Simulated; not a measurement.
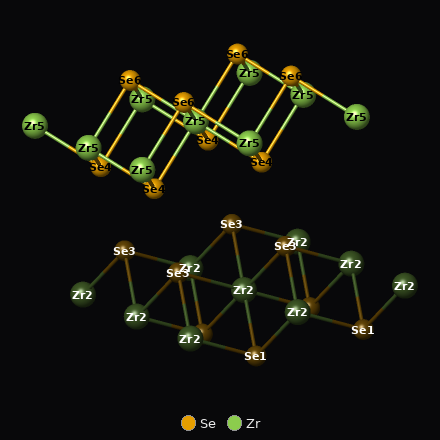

The system is a bilayer of two ZrSe₂ sheets (1T type), the upper one turned by 180 degrees about the normal (6 atoms in the cell); the picture shows the structure at the first grid point; the lower layer is drawn fainter. The upper layer of a bilayer is slid over the lower one; relaxed at each slide: nothing; the origin of the map has Se4 above Se3; the distance between the facing planes is held at 3.16 Å. Places are given modulo a cell vector. The map is drawn in real space over the plane of the slide. The scan uses a 6 × 6 grid; 7 points were computed and 29 follow by symmetry. Energies are in mJ/m², from the lowest grid point. At a held distance the lowest stacking need not be the one that binds best once the distance relaxes. Method: DFT PBE+D3(BJ), scalar-relativistic, plane waves, PAW. Settings: cutoff 420 eV, k-mesh 9×9×1, gaussian smearing 0.05 eV, no spin polarisation.

Its coordinates:

```
CELL_PARAMETERS angstrom
3.75463 0.00000 0.00000
-1.87731 3.25160 0.00000
0.00000 0.00000 23.87522
ATOMIC_POSITIONS crystal
Se 0.66667 0.33334 0.18848
Zr 0.00000 0.00000 0.25524
Se 0.33333 0.66666 0.32199
Se 0.33333 0.66666 0.45435
Zr 0.00000 0.00000 0.52110
Se 0.66667 0.33334 0.58786
```

Range: slide of the upper layer along the first cell vector from 0.000 to 0.833; slide of the upper layer along the second cell vector from 0.000 to 0.833.

Q: What will the energy surface look like?

A: The lowest grid point is at (2/6, 4/6) of the cell vectors; the map holds 2 wells of about this depth. The highest grid point, (0/6, 0/6) of the cell vectors, lies 134 mJ/m² above the lowest. On the interpolated surface the easiest way out of the lowest well to a well of about the same depth near (4/6, 2/6) of the cell vectors passes a barrier of about 13 mJ/m². Facing atoms of the upper layer at the lowest point: Se above Se of a deeper plane, the Zr behind them above Se; at the highest: Se above Se, the Zr behind them above Zr.

| second ↓, first → | 0/6 | 1/6 | 2/6 | 3/6 | 4/6 | 5/6 |
| --- | --- | --- | --- | --- | --- | --- |
| 5/6 | 102 | 56 | 13 | 13 | 56 | 102 |
| 4/6 | 42 | 13 | 0 | 13 | 42 | 56 |
| 3/6 | 13 | 13 | 13 | 13 | 13 | 13 |
| 2/6 | 42 | 56 | 42 | 13 | 0 | 13 |
| 1/6 | 102 | 102 | 56 | 13 | 13 | 56 |
| 0/6 | 134 | 102 | 42 | 13 | 42 | 102 |

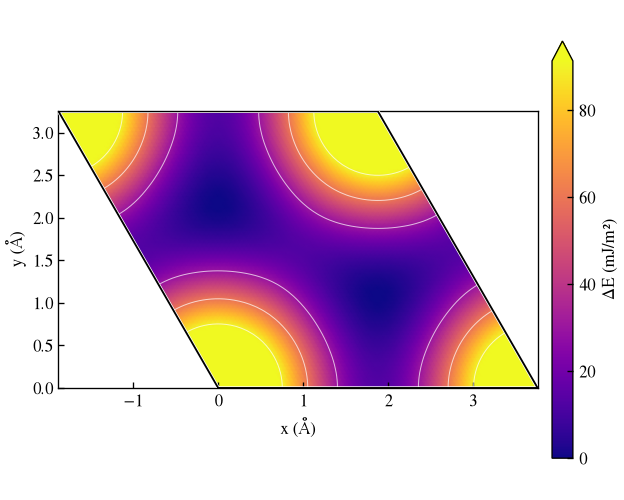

Drawn: a smooth colour map with a few white contour lines, the outline of one cell of the plane, one colour for all values above the top of the scale. Between grid points the surface is interpolated.

The whole map (7 points run) took 6 min on 2 threads of Intel(R) Xeon(R) Processor @ 2.50GHz (Skylake/Cascade Lake), with other jobs on the host.

PAW datasets: the set soft_1.
